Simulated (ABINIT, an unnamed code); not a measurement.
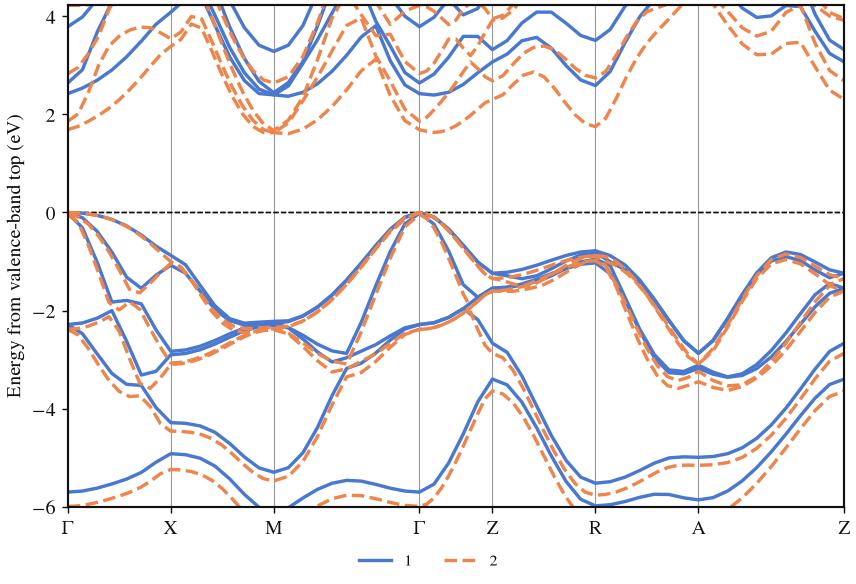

Band structures of AlGaP2, space group P-4m2, 4 atoms in the cell (a = 3.865 Å, c = 5.456 Å (tetragonal axes)), by two methods on the same cell. Each is counted from its own valence-band top.

**Which curve is which? The methods: TB-mBJ (ABINIT), PBE (unnamed-code LAPW).**

1 is TB-mBJ (ABINIT); 2 is PBE (unnamed-code LAPW). TB-mBJ (ABINIT) gives a gap of 2.37 eV along the path and PBE (unnamed-code LAPW) gives a gap of 1.61 eV along the path.

Settings. TB-mBJ (ABINIT): JTH PAW LDA v2.0, no spin polarisation, no spin-orbit coupling, 5×5×4 k mesh, 653 eV cutoff, Fermi-Dirac smearing of 0.05 eV (ABINIT 10.8.3 (patched build)). PBE (unnamed-code LAPW): all-electron LAPW, no spin polarisation, no spin-orbit coupling, 7×7×5 k mesh, Fermi-Dirac smearing of 0.05 eV (unnamed code).

The two runs differ in program as well. The cell comes from a database of computed structures, and whether it is the stable form of this composition wasn't checked. TB-mBJ (ABINIT): the constant c of TB-mBJ comes from the pseudo density here, which moves gaps by up to 0.3 eV between sets of potentials. TB-mBJ (ABINIT): the PAW data sets were made with another functional. LDA, GGA and most meta-GGA functionals understate gaps.

Wall-clock times with 4 atoms in the input: PBE band structure in the unnamed code, 21 s on 2 threads of Arm Neoverse V2. The hosts were shared with other jobs. The unnamed code was a development build.
